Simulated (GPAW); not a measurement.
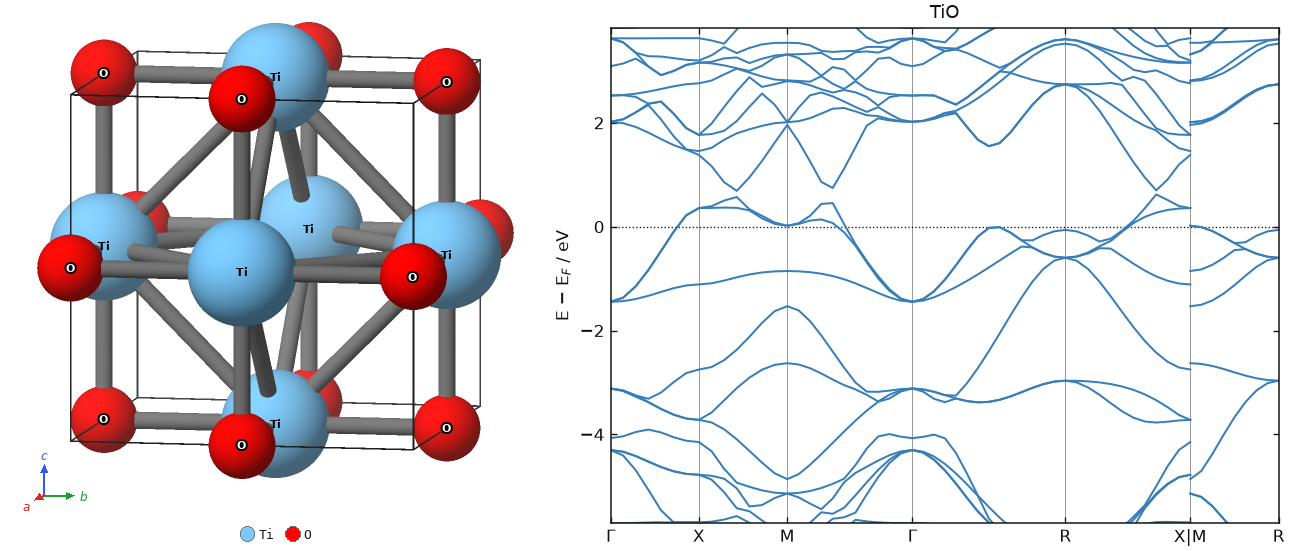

Band structure, beside the structure. Energies are counted from the Fermi level.

System: TiO, space group Pm-3m (No. 221), 6 atoms in the cell.

```cif
data_structure
_symmetry_space_group_name_H-M 'Pm-3m'
_symmetry_Int_Tables_number 221
_cell_length_a 4.0867
_cell_length_b 4.0867
_cell_length_c 4.0867
_cell_angle_alpha 90.000
_cell_angle_beta 90.000
_cell_angle_gamma 90.000
_cell_volume 68.25
loop_
_atom_site_label
_atom_site_type_symbol
_atom_site_symmetry_multiplicity
_atom_site_Wyckoff_symbol
_atom_site_fract_x
_atom_site_fract_y
_atom_site_fract_z
_atom_site_occupancy
Ti1 Ti 3 c 0.50000 0.00000 0.50000 1
O1 O 3 d 0.00000 0.00000 0.50000 1
```

Method: PBEsol, Ti d U = 4 eV, PAW data sets generated in the run's folder for this functional, no spin polarisation, no spin-orbit coupling, 7×7×7 k mesh, 800 eV cutoff, Fermi-Dirac smearing of 0.05 eV (GPAW).

Metal, semiconductor or insulator?

A metal: bands cross the Fermi level along this path.

Which levels at R lie nearest to the Fermi level?

At R the nearest levels lie 0.06 eV below and 2.74 eV above the Fermi level.

The cell comes from a database of computed structures, and whether it is the stable form of this composition wasn't checked. Bands are joined in order of energy, so crossings between the computed points show as kinks or gaps.

The PBEsol+U band structure behind this (6 atoms in its input) took 2.9 min of wall time on one thread of AMD EPYC 7R43 (Zen 3). The host was shared with other jobs.
